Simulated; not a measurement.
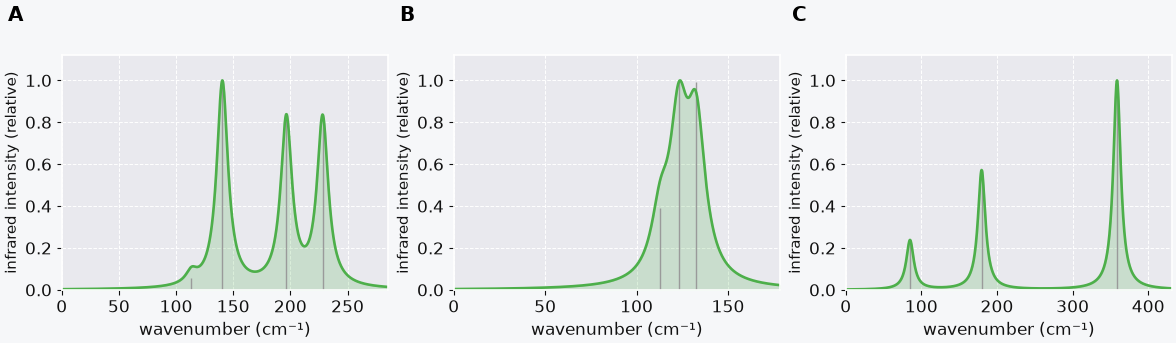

Each panel shows the infrared spectrum of the zone-centre phonons for one of these solids: CsCaF₃, Pm-3m (No. 221), 18.2 Å³/atom; LaBr₃, P6_3/m (No. 176), 30.2 Å³/atom; Na₃P, P6_3/mmc (No. 194), 23.0 Å³/atom.

Calculation: perturbation theory at the zone centre of a relaxed insulator, optical modes (intensities summed over a level), dielectric tensors and Born charges, a negative frequency is imaginary, spin-unpolarised plane waves. Level: PBEsol.

Which panel belongs to which solid?

A is Na₃P (strongest line at 140.5, highest clear line at 228.2 cm⁻¹); B is LaBr₃ (strongest line at 123.1, highest clear line at 132.7 cm⁻¹); C is CsCaF₃ (strongest line at 358.7, highest clear line at 358.7 cm⁻¹).

For Na₃P, limits of the calculation: response not fully shown to be converged on the k mesh.

Timing: 3 timed runs behind this (PBEsol phonon) needed 47 s to 8.9 min of wall time each, on 2 threads of AMD EPYC 7R13 (Zen 3). The hosts were shared, so the times are rough. The program was a development build.
